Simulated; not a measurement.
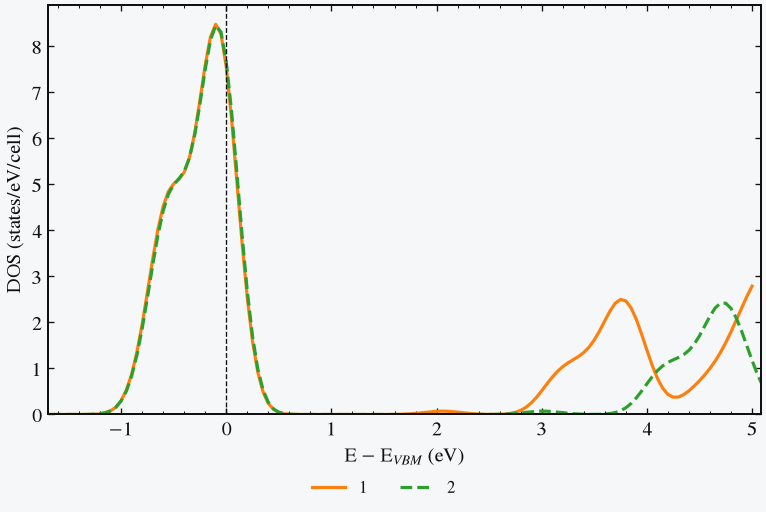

Total densities of states of K₂Se, space group Fm-3m (No. 225), 3 atoms in the cell, by two methods on the same cell. The curves are built from the levels of the k mesh with Gaussians 0.4 eV wide, which also blur the band edges. Each is counted from its own valence-band top.

### Which curve is which? The methods: PBEsol, HSE06.

1 is PBEsol; 2 is HSE06. PBEsol gives a gap of 2.05 eV and HSE06 gives a gap of 3.01 eV.

Settings. PBEsol: DFT, PBEsol, plane waves, PAW, no spin polarisation, 4×4×4 k mesh, 420 eV cutoff. HSE06: DFT, HSE06, plane waves, PAW, no spin polarisation, 4×4×4 k mesh, 420 eV cutoff.

Wall time of the runs with 3 atoms in the input: PBEsol single point, 0.88 s; HSE06 single point, 20 s. They ran on 4 threads (processor not recorded). Each time covers all that its run computed. The program was a development build.
